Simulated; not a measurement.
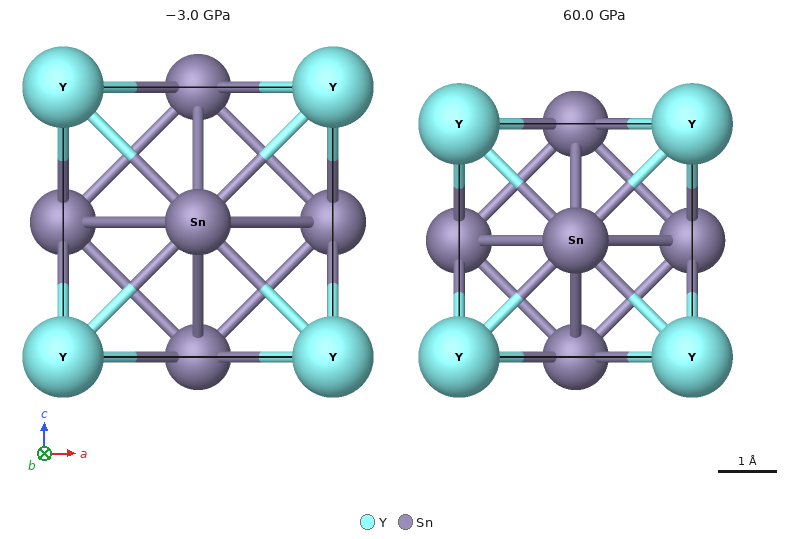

Solid YSn3 (set up in Pm-3m), relaxed (cell and atoms) at several target pressures. The picture shows the first and the last member. A ball-and-stick model of the cell of the calculation, seen along the b axis.

Computed with an electronic-structure code: DFT PBEsol, scalar-relativistic, plane waves, PAW. Set-up: plane-wave cutoff 420 eV; k-point mesh 10 × 10 × 10; occupations gaussian; smearing width 0.1 eV; no spin polarisation; cell and atoms relaxed; force threshold 0.008 eV/Å.

```tsv
pressure (GPa)	volume (Å³/atom)	a (Å)
−3.0	26.443	4.729
0.0	25.090	4.647
3.0	24.050	4.582
8.0	22.714	4.496
15.0	21.341	4.403
30.0	?	?
60.0	17.028	4.084
```

> Fill in the missing row.

Murnaghan's form V = V₀(1 + B′P/B₀)^(−1/B′), with V₀ = 25.090 Å³ from the row at zero pressure, fits the other rows with B₀ = 65.1 GPa and B′ = 3.98 (largest miss 0.043 Å³). At 30.0 GPa it gives 25.090 × (1 + 3.98 × 30.0/65.1)^(−1/3.98) = 19.312 Å³ per atom. The calculation gives 19.352 Å³/atom (a = 4.262 Å). The estimate is 0.040 Å³/atom too low. From the first member to the last: Sn–Y 3.344 → 2.888 Å, Sn–Sn 3.344 → 2.888 Å.

The whole series:

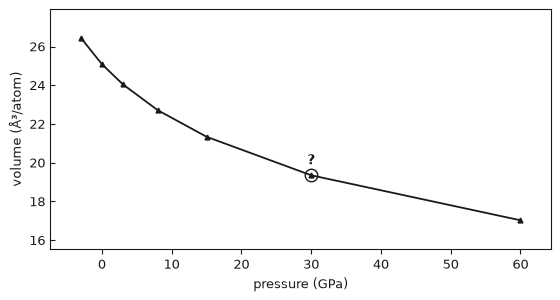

Whether another phase lies lower wasn't checked.

Run times: 7 of the runs behind this (inputs of 4 atoms) took 34 to 45 s of wall time each (median 38 s), on one thread of Arm Neoverse V1 or Arm Neoverse V2. Among them: PBEsol cell relaxation, 38 s. Launch command: `dft run input.yaml --threads 1 --pin off --max-ram 2560MiB --backend cpu --events-out ev --progress --plain --runs-dir out`. The hosts were shared, and the program was a development build.
